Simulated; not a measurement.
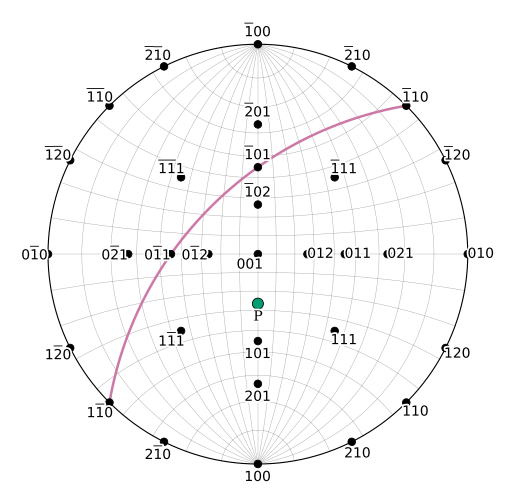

Stereographic projection of plane normals (upper hemisphere) centred on (0 0 1). Crystal: BC7, the end point of a relaxation with DFT PBEsol, scalar-relativistic, plane waves, PAW. Symmetry computed with spglib at a tolerance of 0.002 Å; standard conventional cell.

a = 3.601 Å, b = 3.601 Å, c = 3.601 Å, α = 90.00°, β = 90.00°, γ = 90.00°.

> Index the pole marked P.

P is (1 0 2), 26.6° from the centre.

> Which zone does the coloured great circle trace?

The zone [1 1 1]: its poles satisfy h + k + l = 0.

> What is the angle between the normals of (0 1 2) and (1 0 1), and what are their d_hkl = 1/|g|?

50.8°; d = 1.610 Å and 2.546 Å.

Timing: the PBEsol cell relaxation behind this (8 atoms in its input) took 3.2 min of wall time on 2 threads of Intel Xeon Platinum 8375C (Ice Lake), with a peak memory of 0.87 GiB. The host was shared, and the program was a development build.
